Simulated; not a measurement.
# Run report: CoPd, single-point calculation (part 2 of 3)

CoPd (2 atoms in the cell); DFT, PBEsol+U, all-electron LAPW, scalar-relativistic, Ueff = 3 eV on Co d, spin-polarised; 14×14×14 k-mesh, Fermi–Dirac smearing of 0.1 eV, collinear spins. The structure derives from a Materials Project entry. It belongs to a series of runs on one base structure; here: U = 3 eV on Co d, LAPW.

Geometry of the input (Å; fractional positions):
```
1.3459  0.7771  4.2939
-1.3459  0.7771  4.2939
0.0000  -1.5541  4.2939
Co 0.0000  0.0000  0.0000
Pd 0.5000  0.5000  0.5000
```

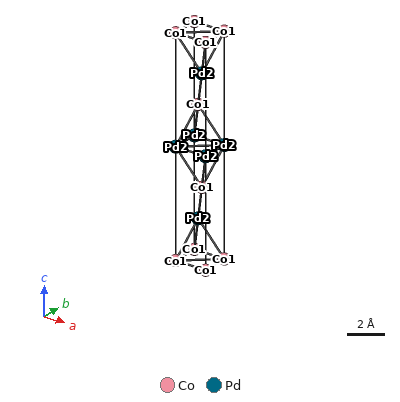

**Figure 1.** The structure as given in the input (ball-and-stick view of the cell 3 times as large as that of the calculation, set on its symmetry axes, seen slightly off an axis; atoms are numbered from 1 in the order of the input).

**Log, continued**
```
SCF iter   1: F=—  HF=-175132.472434 eV  |F-HF|=—  |Δ(HF+E_count)|=         —  Δρ=1.64e-1 (↑9.36e-2 ↓1.64e-1)  dr2=4.89e1  dr2_m=6.88e-1  M=0.336 μB ∫|m|=0.400 μB  β_m=0.30  ethr=1.00e-1  ⟨swp⟩=2.0  Hψ=72602  notcnv=0
preconditioner: auto → Kerker (q_TF=auto, 2.972 Å⁻¹)  [metal: Δε(μ)=0.001 eV  Ē_g=11.533 eV  σ=0.100 eV  W_gap=0.00  n_scr=16 (ndim 8)  ℏωp=31.2 eV  f_vac=0.000  D(μ)=2.51/eV (n_scr^D=28)]
spin=Collinear: Kerker preconditioning applied to the charge; magnetization (m = ρ↑ − ρ↓) channel mixes plain (no charge-response kernel on spin).
SCF iter   2: F=—  HF=-175139.516310 eV  |F-HF|=—  |Δ(HF+E_count)|=    7.04e0  Δρ=1.05e-1 (↑8.20e-2 ↓1.05e-1)  dr2=2.15e1  dr2_m=4.63e-2  M=1.827 μB ∫|m|=1.934 μB  β_m=1.00  ethr=1.00e-1  ⟨swp⟩=2.2  Hψ=46847  notcnv=0
iter 3 solved again at ethr=7.03e-5 eV; its pass at ethr=4.78e-2 eV (dr2=3.16e-2 eV) is discarded
SCF iter   3: F=—  HF=-175122.765410 eV  |F-HF|=—  |Δ(HF+E_count)|=    1.68e1  Δρ=1.34e-2 (↑1.02e-2 ↓1.34e-2)  dr2=3.17e-2  dr2_m=2.39e-2  M=2.221 μB ∫|m|=2.347 μB  β_m=1.00  ethr=7.03e-5  ⟨swp⟩=2.1  Hψ=83450  notcnv=0
SCF iter   4: F=—  HF=-175122.747388 eV  |F-HF|=—  |Δ(HF+E_count)|=         —  Δρ=1.30e-2 (↑5.43e-3 ↓1.30e-2)  dr2=2.83e-1  dr2_m=5.44e-3  M=2.170 μB ∫|m|=2.381 μB  β_m=0.30  ethr=7.03e-5  ⟨swp⟩=2.1  Hψ=48708  notcnv=0
the basis was enlarged: its passes take 947.9 KiB over the memory plan, 2 of 2 planned eigensolver slots
SCF iter   5: F=—  HF=-175122.773335 eV  |F-HF|=—  |Δ(HF+E_count)|=   2.59e-2  Δρ=1.82e-2 (↑5.95e-3 ↓1.82e-2)  dr2=5.07e-1  dr2_m=1.19e-2  M=2.093 μB ∫|m|=2.307 μB  β_m=0.30  ethr=7.03e-5  ⟨swp⟩=2.0  Hψ=47797  notcnv=0
SCF iter   6: F=—  HF=-175122.783419 eV  |F-HF|=—  |Δ(HF+E_count)|=   1.01e-2  Δρ=1.12e-2 (↑4.84e-3 ↓1.12e-2)  dr2=1.28e-1  dr2_m=5.90e-3  M=2.300 μB ∫|m|=2.518 μB  β_m=1.00  ethr=7.03e-5  ⟨swp⟩=2.3  Hψ=47285  notcnv=0
SCF iter   7: F=—  HF=-175122.802755 eV  |F-HF|=—  |Δ(HF+E_count)|=   1.93e-2  Δρ=1.65e-2 (↑4.78e-3 ↓1.65e-2)  dr2=3.01e-1  dr2_m=1.54e-2  M=2.120 μB ∫|m|=2.364 μB  β_m=0.30  ethr=7.03e-5  ⟨swp⟩=2.0  Hψ=46232  notcnv=0
SCF iter   8: F=—  HF=-175122.772507 eV  |F-HF|=—  |Δ(HF+E_count)|=   3.02e-2  Δρ=1.63e-3 (↑1.25e-3 ↓1.63e-3)  dr2=3.29e-4  dr2_m=4.42e-4  M=2.205 μB ∫|m|=2.449 μB  β_m=1.00  ethr=7.03e-5  ⟨swp⟩=2.0  Hψ=44795  notcnv=0
SCF iter   9: F=—  HF=-175122.785350 eV  |F-HF|=—  |Δ(HF+E_count)|=   1.28e-2  Δρ=1.40e-3 (↑5.95e-4 ↓1.40e-3)  dr2=1.89e-3  dr2_m=6.43e-5  M=2.210 μB ∫|m|=2.455 μB  β_m=1.00  ethr=7.31e-7  ⟨swp⟩=2.6  Hψ=47752  notcnv=0
SCF iter  10: F=—  HF=-175122.801707 eV  |F-HF|=—  |Δ(HF+E_count)|=   1.64e-2  Δρ=4.25e-3 (↑1.71e-3 ↓4.25e-3)  dr2=2.99e-2  dr2_m=5.14e-4  M=2.238 μB ∫|m|=2.480 μB  β_m=1.00  ethr=7.31e-7  ⟨swp⟩=2.9  Hψ=49038  notcnv=0
SCF iter  11: F=—  HF=-175122.809358 eV  |F-HF|=—  |Δ(HF+E_count)|=   7.65e-3  Δρ=1.54e-3 (↑1.54e-3 ↓1.02e-3)  dr2=2.34e-3  dr2_m=1.84e-4  M=2.211 μB ∫|m|=2.450 μB  β_m=0.30  ethr=7.31e-7  ⟨swp⟩=3.0  Hψ=52209  notcnv=0
SCF iter  12: F=—  HF=-175122.821586 eV  |F-HF|=—  |Δ(HF+E_count)|=   1.22e-2  Δρ=1.27e-3 (↑1.27e-3 ↓1.26e-3)  dr2=2.31e-3  dr2_m=1.21e-4  M=2.209 μB ∫|m|=2.443 μB  β_m=0.30  ethr=7.31e-7  ⟨swp⟩=2.1  Hψ=47174  notcnv=0
SCF iter  13: F=—  HF=-175122.834119 eV  |F-HF|=—  |Δ(HF+E_count)|=   1.25e-2  Δρ=1.56e-3 (↑1.13e-3 ↓1.56e-3)  dr2=2.36e-3  dr2_m=1.04e-4  M=2.206 μB ∫|m|=2.434 μB  β_m=0.30  ethr=7.31e-7  ⟨swp⟩=2.1  Hψ=46020  notcnv=0
Mixer restart at iter 13: flushing history
spin-set hold released at iteration 13 (site moments contracting): the magnetisation degrees of freedom join the quasi-Newton model from the next iteration; the mixer history was flushed
SCF iter  14: F=—  HF=-175122.844896 eV  |F-HF|=—  |Δ(HF+E_count)|=   1.08e-2  Δρ=1.52e-3 (↑7.23e-4 ↓1.52e-3)  dr2=3.71e-4  dr2_m=1.65e-4  M=2.197 μB ∫|m|=2.419 μB  β_m=0.65  ethr=7.31e-7  ⟨swp⟩=2.1  Hψ=47152  notcnv=0
SCF iter  15: F=—  HF=-175122.871777 eV  |F-HF|=—  |Δ(HF+E_count)|=   2.69e-2  Δρ=4.05e-3 (↑1.34e-3 ↓4.05e-3)  dr2=2.06e-2  dr2_m=5.49e-4  M=2.232 μB ∫|m|=2.441 μB  β_m=0.19  ethr=7.31e-7  ⟨swp⟩=3.0  Hψ=49987  notcnv=0  recentre
SCF iter  16: F=—  HF=-175122.867178 eV  |F-HF|=—  |Δ(HF+E_count)|=   4.60e-3  Δρ=1.61e-3 (↑6.72e-4 ↓1.61e-3)  dr2=1.39e-3  dr2_m=1.04e-4  M=2.202 μB ∫|m|=2.410 μB  β_m=0.40  ethr=7.31e-7  ⟨swp⟩=3.0  Hψ=46637  notcnv=0
SCF iter  17: F=—  HF=-175122.911933 eV  |F-HF|=—  |Δ(HF+E_count)|=   4.48e-2  Δρ=2.35e-3 (↑5.41e-4 ↓2.35e-3)  dr2=4.60e-3  dr2_m=2.46e-4  M=2.218 μB ∫|m|=2.398 μB  β_m=0.88  ethr=7.31e-7  ⟨swp⟩=3.0  Hψ=52398  notcnv=0
SCF iter  18: F=—  HF=-175122.964215 eV  |F-HF|=—  |Δ(HF+E_count)|=   5.23e-2  Δρ=1.60e-3 (↑4.76e-4 ↓1.60e-3)  dr2=7.14e-4  dr2_m=1.86e-4  M=2.201 μB ∫|m|=2.334 μB  β_m=0.94  ethr=7.31e-7  ⟨swp⟩=3.0  Hψ=52864  notcnv=0
SCF iter  19: F=—  HF=-175122.996532 eV  |F-HF|=—  |Δ(HF+E_count)|=   3.23e-2  Δρ=5.28e-3 (↑1.56e-3 ↓5.28e-3)  dr2=2.94e-2  dr2_m=1.31e-3  M=2.161 μB ∫|m|=2.269 μB  β_m=0.22  ethr=7.31e-7  ⟨swp⟩=3.0  Hψ=52406  notcnv=0  recentre
SCF iter  20: F=—  HF=-175122.977491 eV  |F-HF|=—  |Δ(HF+E_count)|=   1.90e-2  Δρ=1.77e-3 (↑7.87e-4 ↓1.77e-3)  dr2=4.51e-3  dr2_m=1.05e-4  M=2.225 μB ∫|m|=2.354 μB  β_m=0.39  ethr=7.31e-7  ⟨swp⟩=3.0  Hψ=52714  notcnv=0
SCF iter  21: F=—  HF=-175123.001704 eV  |F-HF|=—  |Δ(HF+E_count)|=   2.42e-2  Δρ=1.89e-3 (↑8.91e-4 ↓1.89e-3)  dr2=5.85e-3  dr2_m=9.36e-5  M=2.225 μB ∫|m|=2.342 μB  β_m=0.08  ethr=7.31e-7  ⟨swp⟩=3.0  Hψ=49465  notcnv=0
SCF iter  22: F=—  HF=-175123.018742 eV  |F-HF|=—  |Δ(HF+E_count)|=   1.70e-2  Δρ=1.14e-3 (↑4.19e-4 ↓1.14e-3)  dr2=1.35e-3  dr2_m=4.90e-5  M=2.209 μB ∫|m|=2.315 μB  β_m=0.67  ethr=7.31e-7  ⟨swp⟩=3.0  Hψ=50472  notcnv=0
SCF iter  23: F=—  HF=-175123.049099 eV  |F-HF|=—  |Δ(HF+E_count)|=   3.04e-2  Δρ=1.37e-3 (↑5.40e-4 ↓1.37e-3)  dr2=5.40e-4  dr2_m=1.38e-4  M=2.170 μB ∫|m|=2.256 μB  β_m=0.78  ethr=7.31e-7  ⟨swp⟩=3.0  Hψ=52691  notcnv=0
SCF iter  24: F=—  HF=-175123.047090 eV  |F-HF|=—  |Δ(HF+E_count)|=   2.01e-3  Δρ=1.36e-3 (↑6.74e-4 ↓1.36e-3)  dr2=3.25e-3  dr2_m=4.67e-5  M=2.194 μB ∫|m|=2.285 μB  β_m=0.76  ethr=7.31e-7  ⟨swp⟩=3.0  Hψ=48827  notcnv=0
SCF iter  25: F=—  HF=-175123.048017 eV  |F-HF|=—  |Δ(HF+E_count)|=   9.27e-4  Δρ=1.44e-3 (↑6.24e-4 ↓1.44e-3)  dr2=2.98e-3  dr2_m=9.09e-5  M=2.196 μB ∫|m|=2.288 μB  β_m=0.76  ethr=7.31e-7  ⟨swp⟩=2.1  Hψ=46957  notcnv=0
SCF iter  26: F=—  HF=-175123.053736 eV  |F-HF|=—  |Δ(HF+E_count)|=   5.72e-3  Δρ=8.92e-4 (↑3.36e-4 ↓8.92e-4)  dr2=1.14e-3  dr2_m=3.14e-5  M=2.179 μB ∫|m|=2.265 μB  β_m=0.79  ethr=7.31e-7  ⟨swp⟩=3.0  Hψ=49673  notcnv=0
SCF iter  27: F=—  HF=-175123.053134 eV  |F-HF|=—  |Δ(HF+E_count)|=   6.02e-4  Δρ=5.04e-4 (↑2.13e-4 ↓5.04e-4)  dr2=2.99e-4  dr2_m=1.47e-5  M=2.178 μB ∫|m|=2.265 μB  β_m=0.64  ethr=7.31e-7  ⟨swp⟩=2.0  Hψ=45262  notcnv=0
SCF iter  28: F=—  HF=-175123.053674 eV  |F-HF|=—  |Δ(HF+E_count)|=   5.39e-4  Δρ=1.23e-4 (↑1.75e-5 ↓1.23e-4)  dr2=1.34e-5  dr2_m=8.75e-7  M=2.169 μB ∫|m|=2.253 μB  β_m=0.71  ethr=6.65e-7  ⟨swp⟩=2.4  Hψ=47247  notcnv=0
SCF iter  29: F=—  HF=-175123.053704 eV  |F-HF|=—  |Δ(HF+E_count)|=   3.05e-5  Δρ=5.12e-5 (↑1.39e-5 ↓5.12e-5)  dr2=5.08e-7  dr2_m=2.20e-7  M=2.171 μB ∫|m|=2.256 μB  β_m=0.86  ethr=2.98e-8  ⟨swp⟩=3.0  Hψ=50783  notcnv=0
SCF iter  30: F=—  HF=-175123.053732 eV  |F-HF|=—  |Δ(HF+E_count)|=   2.76e-5  Δρ=2.21e-5 (↑4.95e-6 ↓2.21e-5)  dr2=2.48e-7  dr2_m=3.22e-8  M=2.170 μB ∫|m|=2.254 μB  β_m=0.93  ethr=1.13e-9  ⟨swp⟩=3.0  Hψ=52396  notcnv=0
SCF iter  31: F=—  HF=-175123.053733 eV  |F-HF|=—  |Δ(HF+E_count)|=   1.06e-6  Δρ=2.09e-5 (↑8.30e-6 ↓2.09e-5)  dr2=6.95e-7  dr2_m=1.13e-8  M=2.170 μB ∫|m|=2.254 μB  β_m=0.65  ethr=5.51e-10  ⟨swp⟩=3.0  Hψ=51167  notcnv=0
SCF iter  32: F=—  HF=-175123.053733 eV  |F-HF|=—  |Δ(HF+E_count)|=   1.03e-7  Δρ=8.98e-6 (↑3.91e-6 ↓8.98e-6)  dr2=1.31e-7  dr2_m=1.86e-9  M=2.170 μB ∫|m|=2.254 μB  β_m=0.42  ethr=5.51e-10  ⟨swp⟩=2.0  Hψ=46888  notcnv=0
iter 33 did not close the SCF: its close was put off for a basis of augmented plane waves that was refined there (scf_convergence_deferred on its scf_iter line)
SCF iter  33: F=-175123.053733 eV  HF=-175123.053733 eV  |F-HF|=4.07e-8  |Δ(HF+E_count)|=   5.69e-8  Δρ=3.17e-6 (↑1.67e-6 ↓3.17e-6)  dr2=2.12e-8  dr2_m=1.58e-10  M=2.170 μB ∫|m|=2.254 μB  β_m=0.39  ethr=2.92e-10  ⟨swp⟩=2.0  Hψ=46888  notcnv=0
SCF iter  34: F=—  HF=-175123.054021 eV  |F-HF|=—  |Δ(HF+E_count)|=         —  Δρ=1.11e-6 (↑6.10e-7 ↓1.11e-6)  dr2=1.15e-9  dr2_m=8.10e-11  M=2.170 μB ∫|m|=2.254 μB  β_m=0.39  ethr=4.72e-11  ⟨swp⟩=2.0  Hψ=46888  notcnv=0
the basis was enlarged: its passes take 1.9 MiB over the memory plan, 2 of 2 planned eigensolver slots
SCF iter  35: F=—  HF=-175123.054022 eV  |F-HF|=—  |Δ(HF+E_count)|=   1.09e-6  Δρ=1.76e-6 (↑1.15e-6 ↓1.76e-6)  dr2=3.80e-9  dr2_m=1.92e-10  M=2.169 μB ∫|m|=2.254 μB  β_m=0.69  ethr=5.90e-12 (applied; sched 2.54e-12)  ⟨swp⟩=2.7  Hψ=47730  notcnv=0
SCF iter  36: F=-175123.054023 eV  HF=-175123.054023 eV  |F-HF|=1.89e-8  |Δ(HF+E_count)|=   6.50e-7  Δρ=1.43e-6 (↑1.12e-6 ↓1.43e-6)  dr2=3.61e-9  dr2_m=8.84e-11  M=2.169 μB ∫|m|=2.254 μB  ethr=5.83e-12 (applied; sched 2.54e-12)  ⟨swp⟩=2.1  Hψ=46958  notcnv=0
SCF 1 converged in 36 iterations: F = -175123.054023 eV  dr2 = 3.61e-9
Symmetry: 6 space group operations
k-points: 464 of 2744
Initial density: read from a saved state, or passed on in memory by an earlier SCF of this step, an earlier step, the calling program or the single point that the run made first
Starting moments: Σ|m| = 2 μB on 1 of 2 sites; this step starts from the density that it was given
Initial wavefunctions: those read from a saved state, or passed on in memory by an earlier step or the calling program
iter 1 solved again at ethr=6.55e-12 eV; its pass at ethr=2.22e-6 eV (dr2=2.95e-9 eV) is discarded
```

Cost: the run behind this (2 atoms in its input) needed 7.1 min of wall time on one thread of Intel Xeon Platinum 8488C (Sapphire Rapids), with a peak memory of 2.3 GiB. The command was `dft run input.yaml --threads 1 --pin off --max-ram 3072MiB --backend cpu --events-out ev --progress --plain --runs-dir out`. The host was shared, so the time is rough. The program was a development build.
